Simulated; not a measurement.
```yaml
crystal:
  lattice:
    - [0.00000, 0.00000, 3.40763]
    - [3.47930, 0.00000, 0.00000]
    - [0.00000, 3.83676, 0.00000]
  atoms:
    - { symbol: Zr, position: [0.00000, 0.00000, 0.00000] }
    - { symbol: Zr, position: [0.50000, 0.50000, 0.50000] }
```

Space group Immm; changed on purpose from its base cell (strain +e along x and -e along y -0.0500, strain +e along z and -e/2 along x and y -0.0467).

Method: DFT PBE, scalar-relativistic, plane waves, PAW.

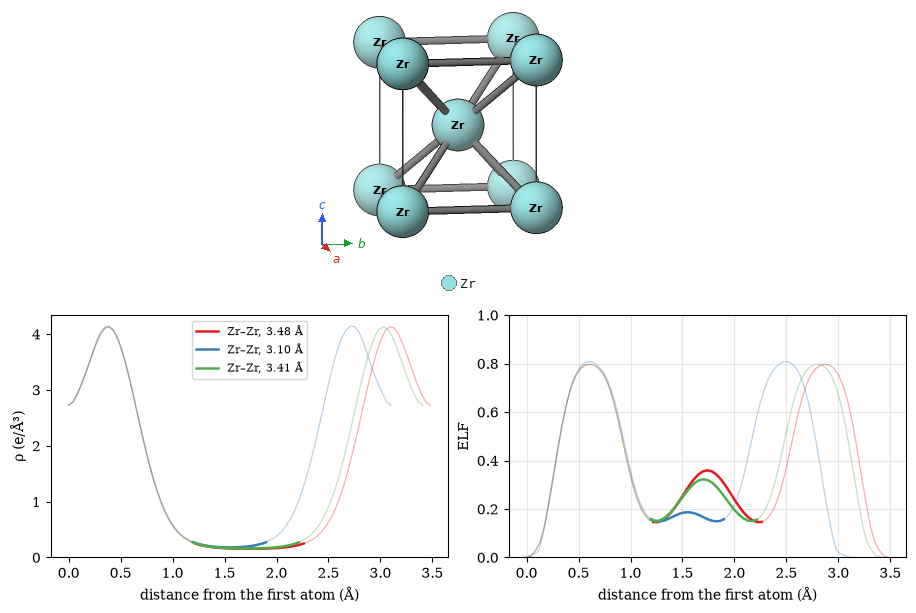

Zr. Valence charge density (pseudo) and ELF along straight lines between neighbouring atoms. Thin, pale parts lie inside the atomic spheres. The structure is drawn too.

In a PAW calculation such maps are meaningful between the atoms, not at the nuclei.

Compare the contacts.

Answer. Zr–Zr (3.48 Å): ρ at the midpoint is about 0.16 e/Å³; the ELF is about 0.35 at the midpoint.
Zr–Zr (3.10 Å): ρ at the midpoint is about 0.18 e/Å³; the ELF is about 0.20 at the midpoint (no localised pair shows between them).
Zr–Zr (3.41 Å): the density is about 0.16 e/Å³ at the midpoint; the ELF is about 0.30 at the midpoint.

Cost: the PBE single point behind this took 13 s on one thread of Arm Neoverse V2. The command was `dft run input.yaml --threads 1 --pin off --max-ram 2048MiB --backend cpu --events-out ev --progress --plain --runs-dir out`. The host was shared, so the time is rough. The program was a development build.
